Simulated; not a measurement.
Ga

```yaml
crystal:
  lattice:
    - [2.76880, 0.00000, 0.00000]
    - [0.00000, 2.76880, 0.00000]
    - [0.00000, 0.00000, 4.62245]
  atoms:
    - { symbol: Ga, position: [0.00000, 0.00000, 0.00000] }
    - { symbol: Ga, position: [0.50000, 0.50000, 0.50000] }
```

Space group I4/mmm; a cell that goes back to a database of computed crystals (as listed there, or changed since), not necessarily the ambient phase; computed pressure about 2 GPa in this cell.

The calculation used an electronic-structure code, Kohn-Sham DFT of a periodic cell, HSE06, built-in PAW.

What can the converged valence pseudo-density and electron localisation function tell about the bonding?

Answer. Ga–Ga (2.77 Å): ρ is about 0.23 e/Å³ halfway; the ELF is about 0.45 at the midpoint.

Does the calculation give a band gap?

Answer. It is gapless in this calculation (a metal or semimetal).

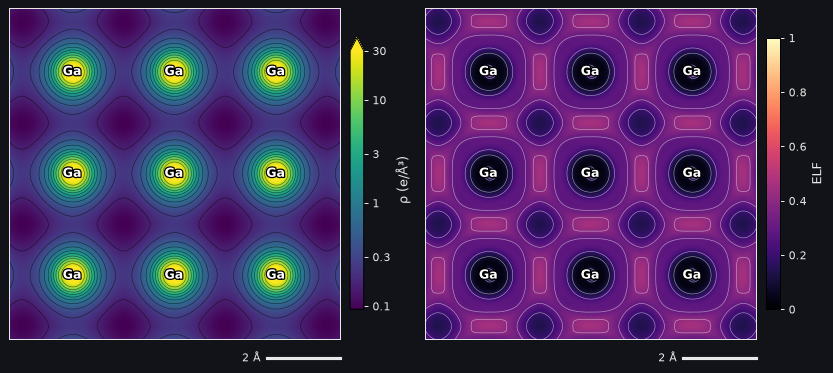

Computed valence pseudo-density and electron localisation function on the (001) plane of the conventional cell, in this order. 

Core electrons are frozen (PAW), and the valence fields are smoothed inside the atomic spheres.

Cost: the HSE06 band structure behind this took 45 s on one NVIDIA H100 GPU, with 2 threads of AMD EPYC 7R13 (Zen 3). The host was shared, so the time is rough. The program was a development build.
